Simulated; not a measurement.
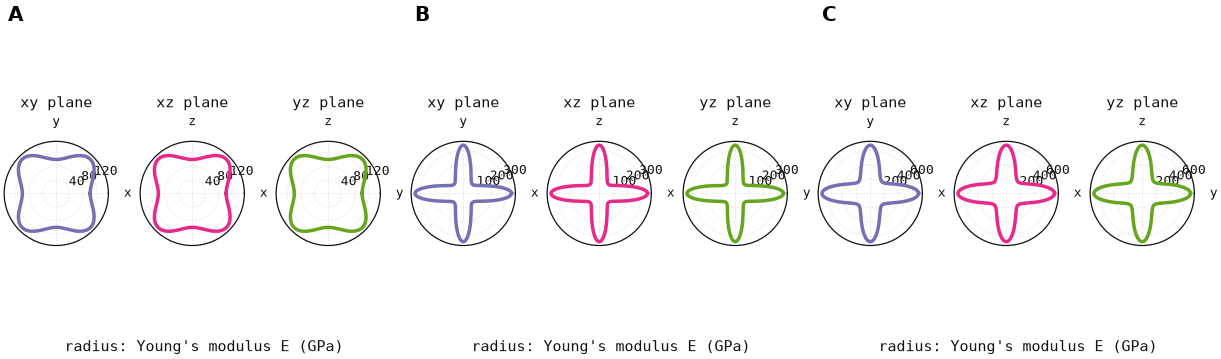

Each panel shows the Young's modulus as a function of direction in the xy, xz and yz planes for one of these solids: Ge, Fd-3m (No. 227), 21.0 Å³/atom, ions relaxed; WO₃, Pm-3m (No. 221), 13.6 Å³/atom, ions relaxed; ZrS, Fm-3m (No. 225), 17.3 Å³/atom, ions relaxed.

Computed with an electronic-structure code: elastic stress-strain coefficients at zero temperature from small strains of the given cell, Voigt order xx yy zz yz xz xy, Cartesian axes of the cell vectors; plane waves with PAW datasets, Γ-centred k mesh. Level: PBEsol, no spin polarisation.

Which panel belongs to which solid?

Answer. A is Ge (E along x, y, z: 100, 100, 100 GPa); B is ZrS (E along x, y, z: 337, 337, 337 GPa); C is WO₃ (E along x, y, z: 674, 674, 674 GPa).

For Ge, limits of the calculation: a crossing between the sampled k points may be missed; gap may have closed between mesh points.

For WO₃, limits of the calculation: a crossing between the sampled k points may be missed; cell is a saddle point at the zone centre.

For ZrS, limits of the calculation: metal sensitive to the k mesh.

Cost: 3 timed runs behind this (PBEsol elastic-constant; inputs of 2 to 4 atoms) took 38 to 57 s of wall time each, on one thread of AMD EPYC 7R43 (Zen 3) or Intel Xeon 6975P-C (Granite Rapids). The hosts were shared, so the times are rough. The program was a development build.
